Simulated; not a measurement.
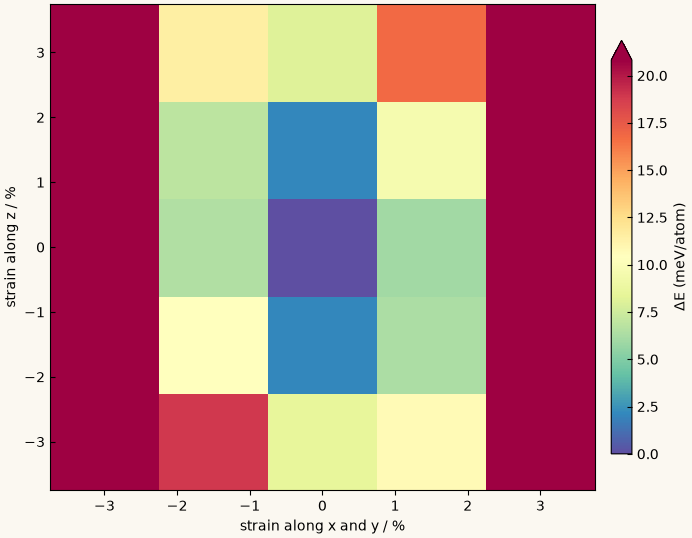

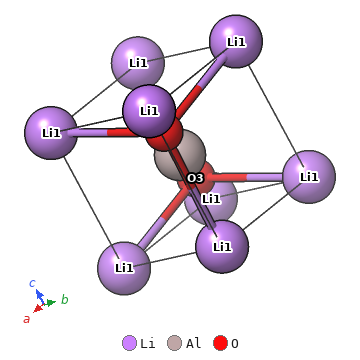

Energy landscape of LiAlO2 (R-3m, No. 166; 4 atoms in the cell). The cell is strained homogeneously, by one strain along x and y and another along z, with fractional coordinates fixed (x along [1 0 0], z along [0 0 1] of the conventional cell). Coordinates scanned: (1) strain along x and y; (2) strain along z. The grid has 5 × 5 points. Points are written as (first, second). Energies are in meV/atom, from the lowest grid point. Level of theory: DFT LDA, scalar-relativistic, plane waves, PAW. Settings: cutoff 420 eV, k-mesh 9×9×9, gaussian smearing 0.05 eV, no spin polarisation.

Drawn: one coloured cell a grid point, one colour for all values above the top of the scale. The second picture is the structure at the lowest point

> Where are the wells?

The lowest grid point is at (0.0 %, 0.0 %). It is the only kind of minimum in the scanned range. The highest grid point, (−3.0 %, −3.0 %), lies 43.4 meV/atom above the lowest. Round the minimum the valley is somewhat tilted: raising strain along x and y shifts the best value of strain along z downwards (coupling k₁₂/√(k₁₁k₂₂) about 0.2). The gap on the k-mesh is 6.9 eV at the lowest point and runs from 5.8 to 8.1 eV over the map.

The values on the grid:

| strain along z ↓, strain along x and y → | −3.0 | −1.5 | 0.0 | 1.5 | 3.0 |
| --- | --- | --- | --- | --- | --- |
| 3.0 | 28.3 | 11.5 | 8.1 | 16.8 | 36.4 |
| 1.5 | 25.2 | 6.9 | 2.1 | 9.5 | 27.9 |
| 0.0 | 26.6 | 6.4 | 0.0 | 6.0 | 23.1 |
| −1.5 | 32.6 | 10.4 | 2.1 | 6.3 | 21.9 |
| −3.0 | 43.4 | 18.9 | 8.5 | 10.8 | 24.6 |
